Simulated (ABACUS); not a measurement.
## Electronic-structure run, with input and output: P

System: P (Cmce, 4 atoms in the cell).
Method: Kohn-Sham DFT of a periodic cell, LDA-PW92, PseudoDojo NC SR 0.4.1 LDA stringent, no spin polarisation (ABACUS 3.10.1).

The structure derives from a Materials Project entry. It belongs to a series of runs on one base structure; here: bands on the converged density.

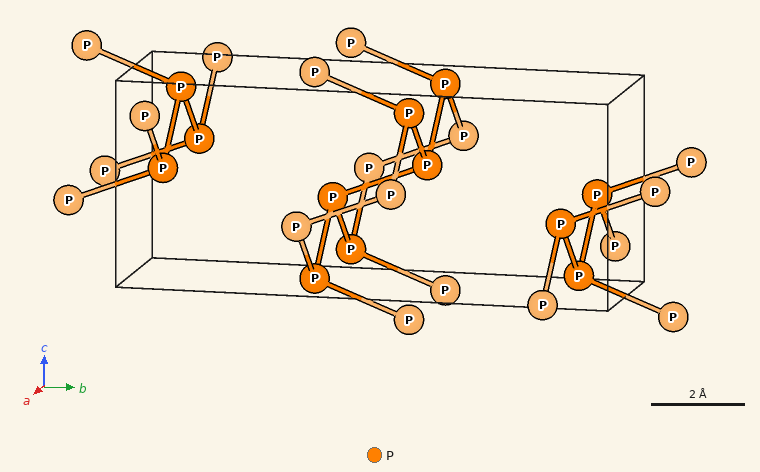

**Figure 1.** The input geometry (ball-and-stick view of the cell 2 times as large as that of the calculation, set on its symmetry axes, seen slightly off an axis; neighbours outside the cell are drawn fainter). Near neighbours in the crystal (not all of them lie inside the picture): P has 3 P at 2.20 to 2.25 Å.

### The input
```
INPUT_PARAMETERS
suffix              P
calculation         nscf
basis_type          pw
pseudo_dir          ./
symmetry            -1
dft_functional      LDA_X+LDA_C_PW
ecutwfc             49.0
pseudo_rcut         10
nspin               1
nbands              20
ks_solver           dav
smearing_method     fd
smearing_sigma      0.00367493
scf_thr             1e-08
scf_nmax            100
mixing_type         broyden
mixing_beta         0.7
init_chg            file
pw_diag_thr         1e-07
out_band            1
kpar                4
```

### File STRU
```
ATOMIC_SPECIES
P 30.9738 P.upf

LATTICE_CONSTANT
1.8897261246

LATTICE_VECTORS
1.6477431241 -5.4650377251 0.0000000000
1.6477431241 5.4650377251 0.0000000000
0.0000000000 0.0000000000 4.5436355900

ATOMIC_POSITIONS
Direct

P
0.0
4
0.9041431300 0.0958568700 0.5888151700 1 1 1
0.0958568700 0.9041431300 0.4111848300 1 1 1
0.5958568700 0.4041431300 0.0888151700 1 1 1
0.4041431300 0.5958568700 0.9111848300 1 1 1
```

### File KPT
```
K_POINTS
14
Line
0.00000000 0.00000000 0.00000000 10 // G
0.27272651 0.27272651 0.00000000 10 // X
0.00000000 0.50000000 0.00000000 10 // S
0.00000000 0.50000000 0.50000000 10 // R
0.27272651 0.27272651 0.50000000 10 // A
0.00000000 0.00000000 0.50000000 10 // Z
0.00000000 0.00000000 0.00000000 10 // G
-0.50000000 0.50000000 0.00000000 10 // Y
-0.27272651 0.72727349 0.00000000 10 // X1
-0.27272651 0.72727349 0.50000000 10 // A1
-0.50000000 0.50000000 0.50000000 10 // T
-0.50000000 0.50000000 0.00000000 1 // Y
0.00000000 0.00000000 0.50000000 10 // Z
-0.50000000 0.50000000 0.50000000 1 // T
```

Hardware: 4 threads of Intel Xeon (Sapphire Rapids), 16 GiB of memory available, shared host.

Run as:
```bash
OMP_NUM_THREADS=1 mpirun -np 4 abacus > log
```

### Output
```
ABACUS v3.10.1

               Atomic-orbital Based Ab-initio Computation at UStc

 ------------------------------------------------------------------------------------

 READING GENERAL INFORMATION
                           global_out_dir = OUT.P/
                           global_in_card = INPUT
                               pseudo_dir = ./
                              orbital_dir =
                                    DSIZE = 4
                                    GSIZE = 1

 READING UNITCELL INFORMATION
                                    ntype = 1
                  lattice constant (Bohr) = 1.88973
              lattice constant (Angstrom) = 1

 READING ATOM TYPE 1
                               atom label = P
                      L=0, number of zeta = 1
                      L=1, number of zeta = 1
                      L=2, number of zeta = 1
             number of atom for this type = 4

                        TOTAL ATOM NUMBER = 4
DIRECT COORDINATES
    atom                   x                   y                   z     mag                  vx                  vy                  vz
taud_P1            0.9041431300        0.0958568700        0.5888151700  0.0000        0.0000000000        0.0000000000        0.0000000000
taud_P2            0.0958568700        0.9041431300        0.4111848300  0.0000        0.0000000000        0.0000000000        0.0000000000
taud_P3            0.5958568700        0.4041431300        0.0888151700  0.0000        0.0000000000        0.0000000000        0.0000000000
taud_P4            0.4041431300        0.5958568700        0.9111848300  0.0000        0.0000000000        0.0000000000        0.0000000000

                          Volume (Bohr^3) = 552.221
                             Volume (A^3) = 81.8306

 Lattice vectors: (Cartesian coordinate: in unit of a_0)
             +1.64774            -5.46504                  +0
             +1.64774            +5.46504                  +0
                   +0                  +0            +4.54364
 Reciprocal vectors: (Cartesian coordinate: in unit of 2 pi/a_0)
            +0.303445          -0.0914907                  +0
            +0.303445          +0.0914907                  -0
                   -0                  -0           +0.220088
 The esolver type has been set to : ksdft_pw

                PAO radial cut off (Bohr) = 10

 Read in pseudopotential file is P.upf
                     pseudopotential type = NC
          exchange-correlation functional = SLAPWNOGXNOGC
                 nonlocal core correction = 1
                        valence electrons = 5
                                     lmax = 2
                           number of zeta = 2
                     number of projectors = 6
                           L of projector = 0
                           L of projector = 0
                           L of projector = 1
                           L of projector = 1
                           L of projector = 2
                           L of projector = 2
 XC functional updated to : LDA_X+LDA_C_PW
          exchange-correlation functional = LDA_X+LDA_C_PW
     initial pseudo atomic orbital number = 16

 SETUP THE ELECTRONS NUMBER
             electron number of element P = 5
       total electron number of element P = 20
            AUTOSET number of electrons:  = 20
                           occupied bands = 10
                                   NBANDS = 20
                                   NLOCAL = 36

 SETUP THE PLANE WAVE BASIS
 energy cutoff for charge/potential (unit:Ry) = 196
            fft grid for charge/potential = [ 50, 50, 40 ]
                        fft grid division = [ 1, 1, 1 ]
        big fft grid for charge/potential = [ 50, 50, 40 ]
                                     nbxx = 100000
                                     nrxx = 100000

 SETUP PLANE WAVES FOR CHARGE/POTENTIAL
                    number of plane waves = 25585
                         number of sticks = 995

 PARALLEL PW FOR CHARGE/POTENTIAL
     PROC   COLUMNS(POT)             PW
        1            995          25585
 --------------- sum -------------------
        1            995          25585
                            number of |g| = 3558
                                  max |g| = 17.7271
                                  min |g| = 0

----------- Double Check Mixing Parameters Begin ------------
mixing_type: broyden
mixing_beta: 0.7
mixing_gg0: 1
mixing_gg0_min: 0.1
mixing_ndim: 8
----------- Double Check Mixing Parameters End ------------

 SETUP K-POINTS
                                    nspin = 1
                                   nkstot = 122
K-POINTS DIRECT COORDINATES
 KPOINTS    DIRECT_X    DIRECT_Y    DIRECT_Z  WEIGHT
       1  0.00000000  0.00000000  0.00000000  1.0000
       2  0.02727265  0.02727265  0.00000000  1.0000
       3  0.05454530  0.05454530  0.00000000  1.0000
       4  0.08181795  0.08181795  0.00000000  1.0000
       5  0.10909060  0.10909060  0.00000000  1.0000
       6  0.13636325  0.13636325  0.00000000  1.0000
       7  0.16363591  0.16363591  0.00000000  1.0000
       8  0.19090856  0.19090856  0.00000000  1.0000
       9  0.21818121  0.21818121  0.00000000  1.0000
      10  0.24545386  0.24545386  0.00000000  1.0000
      11  0.27272651  0.27272651  0.00000000  1.0000
      12  0.24545386  0.29545386  0.00000000  1.0000
      13  0.21818121  0.31818121  0.00000000  1.0000
      14  0.19090856  0.34090856  0.00000000  1.0000
      15  0.16363591  0.36363591  0.00000000  1.0000
      16  0.13636325  0.38636326  0.00000000  1.0000
      17  0.10909060  0.40909060  0.00000000  1.0000
      18  0.08181795  0.43181795  0.00000000  1.0000
      19  0.05454530  0.45454530  0.00000000  1.0000
      20  0.02727265  0.47727265  0.00000000  1.0000
      21  0.00000000  0.50000000  0.00000000  1.0000
      22  0.00000000  0.50000000  0.05000000  1.0000
      23  0.00000000  0.50000000  0.10000000  1.0000
      24  0.00000000  0.50000000  0.15000000  1.0000
      25  0.00000000  0.50000000  0.20000000  1.0000
      26  0.00000000  0.50000000  0.25000000  1.0000
      27  0.00000000  0.50000000  0.30000000  1.0000
      28  0.00000000  0.50000000  0.35000000  1.0000
      29  0.00000000  0.50000000  0.40000000  1.0000
      30  0.00000000  0.50000000  0.45000000  1.0000
[... 92 further k points ...]

           k-point number in this process = 31
       minimum distributed K point number = 30

[... K-POINTS CARTESIAN COORDINATES: 31 rows ...]

[... K-POINTS DIRECT COORDINATES: 31 rows ...]

 SETUP PLANE WAVES FOR WAVE FUNCTIONS
     energy cutoff for wavefunc (unit:Ry) = 49
              fft grid for wave functions = [ 50, 50, 40 ]
                    number of plane waves = 4135
                         number of sticks = 299

 PARALLEL PW FOR WAVE FUNCTIONS
     PROC   COLUMNS(POT)             PW
        1            299           4135
 --------------- sum -------------------
        1            299           4135

 SETUP NONLOCAL PSEUDOPOTENTIALS IN PLANE WAVE BASIS
 P non-local projectors:
 projector 1 L=0
 projector 2 L=0
 projector 3 L=1
 projector 4 L=1
 projector 5 L=2
 projector 6 L=2
      TOTAL NUMBER OF NONLOCAL PROJECTORS = 72

 Init Non-Local PseudoPotential table :
 Init Non-Local-Pseudopotential done.

                                     npwx = 3224

 Make real space PAO into reciprocal space.
       max mesh points in Pseudopotential = 1001
     dq(describe PAO in reciprocal space) = 0.01
                                    max q = 844

 number of pseudo atomic orbitals for P is 2
WARNING: norm of atomic wavefunction # 2 of atomic type P is 0.999979, renormalized

 -------------------------------------------
 NONSELF-CONSISTENT
 -------------------------------------------
                                 init_chg = file
 try to read charge from file
 Read in the charge density: OUT.P//P-CHARGE-DENSITY.restart

 PW ALGORITHM --------------- ION=   1  ELEC=   1--------------------------------
 k(1/122) Iter steps (avg)=29 threshold=1e-07
 k(2/122) Iter steps (avg)=24 threshold=1e-07
 k(3/122) Iter steps (avg)=19 threshold=1e-07
 k(4/122) Iter steps (avg)=15 threshold=1e-07
 k(5/122) Iter steps (avg)=16 threshold=1e-07
 k(6/122) Iter steps (avg)=22 threshold=1e-07
 k(7/122) Iter steps (avg)=14 threshold=1e-07
 k(8/122) Iter steps (avg)=29 threshold=1e-07
 k(9/122) Iter steps (avg)=17 threshold=1e-07
 k(10/122) Iter steps (avg)=13 threshold=1e-07
 k(11/122) Iter steps (avg)=15 threshold=1e-07
 k(12/122) Iter steps (avg)=16 threshold=1e-07
 k(13/122) Iter steps (avg)=14 threshold=1e-07
 k(14/122) Iter steps (avg)=16 threshold=1e-07
 k(15/122) Iter steps (avg)=19 threshold=1e-07
 k(16/122) Iter steps (avg)=15 threshold=1e-07
 k(17/122) Iter steps (avg)=18 threshold=1e-07
 k(18/122) Iter steps (avg)=16 threshold=1e-07
 k(19/122) Iter steps (avg)=15 threshold=1e-07
 k(20/122) Iter steps (avg)=14 threshold=1e-07
 k(21/122) Iter steps (avg)=14 threshold=1e-07
 k(22/122) Iter steps (avg)=15 threshold=1e-07
 k(23/122) Iter steps (avg)=19 threshold=1e-07
 k(24/122) Iter steps (avg)=27 threshold=1e-07
 k(25/122) Iter steps (avg)=25 threshold=1e-07
 k(26/122) Iter steps (avg)=19 threshold=1e-07
 k(27/122) Iter steps (avg)=15 threshold=1e-07
 k(28/122) Iter steps (avg)=15 threshold=1e-07
 k(29/122) Iter steps (avg)=14 threshold=1e-07
 k(30/122) Iter steps (avg)=14 threshold=1e-07
 k(31/122) Iter steps (avg)=13 threshold=1e-07
[... levels at 31 k points of this process ...]

 Density error is 0.00000000000
                          Error Threshold = 1.00000000000e-07
----------------------------------------------------------
     Energy           Rydberg                 eV
----------------------------------------------------------
 E_KohnSham     -55.5513046047       -755.8142739573
 E_KS(sigma->0) -55.5510901239       -755.8113557964
 E_Harris       -55.5513046047       -755.8142739573
 E_band         -0.2244173474        -3.0533546552
 E_one_elec     2.9694316730         40.4011905740
 E_Hartree      7.3025920218         99.3568616653
 E_xc           -16.3445015547       -222.3783521141
 E_Ewald        -49.4783977831       -673.1881377605
 E_entropy(-TS) -0.0004289616        -0.0058363219
 E_descf        0.0000000000         0.0000000000
 E_exx          0.0000000000         0.0000000000
 E_Fermi        0.4903217428         6.6711695551
----------------------------------------------------------

 charge density convergence is achieved
 final etot is -755.81427396 eV
 EFERMI = 6.6711695551 eV

 STATE ENERGY(eV) AND OCCUPATIONS    NSPIN == 1
 1/31 kpoint (Cartesian) = 0.0000 0.0000 0.0000 (3195 pws)
       1       -9.17798      0.0163934
       2       -6.42440      0.0163934
       3       -3.15264      0.0163934
       4      -0.165988      0.0163934
       5        1.70976      0.0163934
       6        1.71870      0.0163934
       7        2.55642      0.0163934
       8        3.80113      0.0163934
       9        4.04774      0.0163934
      10        5.41805      0.0163934
      11        7.13172    1.63807e-06
      12        7.55469    3.47127e-10
      13        8.43363    8.05634e-18
      14        9.41092    2.61526e-26
      15        11.9604    1.87326e-48
      16        12.7532    2.43710e-55
      17        13.3735    9.97688e-61
      18        13.9363    1.29029e-65
      19        14.1621    1.40937e-67
      20        14.6845    4.09183e-72

 2/31 kpoint (Cartesian) = 0.016552 0.0000 0.0000 (3189 pws)
       1       -9.14225      0.0163934
       2       -6.38748      0.0163934
       3       -3.16544      0.0163934
       4      -0.136424      0.0163934
       5        1.65741      0.0163934
       6        1.74929      0.0163934
       7        2.32808      0.0163934
       8        3.81754      0.0163934
       9        3.83953      0.0163934
      10        5.44532      0.0163934
      11        7.16618    8.22365e-07
      12        7.86145    7.51626e-13
      13        8.75432    1.32010e-20
      14        9.20228    1.69715e-24
      15        11.7200    2.29803e-46
      16        12.2979    2.19580e-51
      17        13.5207    5.25353e-62
      18        13.5546    2.66426e-62
      19        14.0461    1.43459e-66
      20        14.7561    9.76928e-73

 3/31 kpoint (Cartesian) = 0.033103 0.0000 0.0000 (3191 pws)
       1       -9.03524      0.0163934
       2       -6.27681      0.0163934
       3       -3.21386      0.0163934
       4     -0.0487079      0.0163934
       5        1.44596      0.0163934
       6        1.80435      0.0163934
       7        1.84019      0.0163934
       8        3.43514      0.0163934
       9        3.86180      0.0163934
      10        5.48187      0.0163934
      11        7.26925    1.04657e-07
      12        8.66815    7.39817e-20
      13        8.69732    4.12794e-20
      14        9.51918    3.00031e-27
      15        11.1476    2.15210e-41
      16        11.4476    5.33906e-44
      17        12.6220    3.35880e-54
      18        13.8163    1.42119e-64
      19        14.2709    1.60111e-68
      20        14.6080    1.89074e-71

 4/31 kpoint (Cartesian) = 0.049655 0.0000 0.0000 (3199 pws)
       1       -8.85753      0.0163934
       2       -6.09269      0.0163934
       3       -3.32746      0.0163934
       4      0.0939147      0.0163934
       5       0.972859      0.0163934
       6        1.23420      0.0163934
       7        1.98865      0.0163934
       8        3.16887      0.0163934
       9        3.91721      0.0163934
      10        5.48581      0.0163934
      11        7.43996    3.44395e-09
      12        8.09630    6.85661e-15
      13        9.76468    2.21194e-29
      14        10.1052    2.43945e-32
      15        10.4377    3.15507e-35
      16        10.8873    3.92629e-39
      17        11.7468    1.34352e-46
      18        14.0735    8.30000e-67
      19        14.3816    1.74841e-69
      20        14.5127    1.27134e-70

 5/31 kpoint (Cartesian) = 0.066206 0.0000 0.0000 (3197 pws)
       1       -8.61016      0.0163934
       2       -5.83562      0.0163934
       3       -3.54792      0.0163934
       4       0.271267      0.0163934
       5       0.284825      0.0163934
       6       0.778875      0.0163934
       7        2.18925      0.0163934
       8        3.12349      0.0163934
       9        3.95115      0.0163934
      10        5.43977      0.0163934
      11        7.54840    3.93674e-10
      12        7.67600    3.06802e-11
      13        9.42635    1.92091e-26
      14        9.69494    8.92326e-29
      15        10.6481    4.69757e-37
      16        11.3612    3.00567e-43
      17        11.4725    3.24454e-44
      18        14.2520    2.33525e-68
      19        14.2584    2.05407e-68
      20        14.3353    4.41193e-69

 6/31 kpoint (Cartesian) = 0.082758 0.0000 0.0000 (3203 pws)
       1       -8.29472      0.0163934
       2       -5.50636      0.0163934
       3       -3.90406      0.0163934
       4      -0.529610      0.0163934
       5       0.511437      0.0163934
       6       0.519526      0.0163934
       7        2.43237      0.0163934
       8        3.20918      0.0163934
       9        3.91759      0.0163934
      10        5.32590      0.0163934
      11        7.16692    8.10187e-07
      12        7.96997    8.57952e-14
      13        8.61640    2.08264e-19
      14        8.98267    1.37156e-22
      15        10.1477    1.04237e-32
      16        11.6893    4.24546e-46
      17        12.5576    1.21888e-53
      18        13.6351    5.33336e-63
      19        14.3394    4.06852e-69
      20        14.8730    9.42528e-74

[... levels at 25 further k points ...]

 --------------------------------------------
 !FINAL_ETOT_IS -755.8142739573206 eV
 --------------------------------------------

 Output bands in file: OUT.P/BANDS_1.dat
```

### Standard output
```
ABACUS v3.10.1

               Atomic-orbital Based Ab-initio Computation at UStc

 dft_functional readin is: LDA_X+LDA_C_PW
 dft_functional in pseudopot file is: SLAPWNOGXNOGC
 Please make sure this is what you need
 UNIFORM GRID DIM        : 50 * 50 * 40
 UNIFORM GRID DIM(BIG)   : 50 * 50 * 40
func,idLDA_X 1
func,idLDA_C_PW 12
 ---------------------------------------------------------
 ---------------------------------------------------------
 SPIN    KPOINTS         PROCESSORS  THREADS
 1       122             4           4
 ---------------------------------------------------------
 Use plane wave basis
 ---------------------------------------------------------
 ELEMENT NATOM       XC
 P       4
 ---------------------------------------------------------
 Initial plane wave basis and FFT box
 ---------------------------------------------------------
 -------------------------------------------
 NONSELF-CONSISTENT :
 -------------------------------------------
 START CHARGE      : file
 ITER       ETOT/eV          EDIFF/eV         DRHO     TIME/s
 DA1     -7.55814274e+02   0.00000000e+00   0.0000e+00  15.50
```

### Key numbers

- outcome: converged
- space group (tolerance 0.01 Å): Cmce (64)
- electrons treated: 20
- Fermi energy of the self-consistent step: 6.649 eV
- wall time: 16 s (CPU time 64 s)
- peak memory: 0.44 GiB
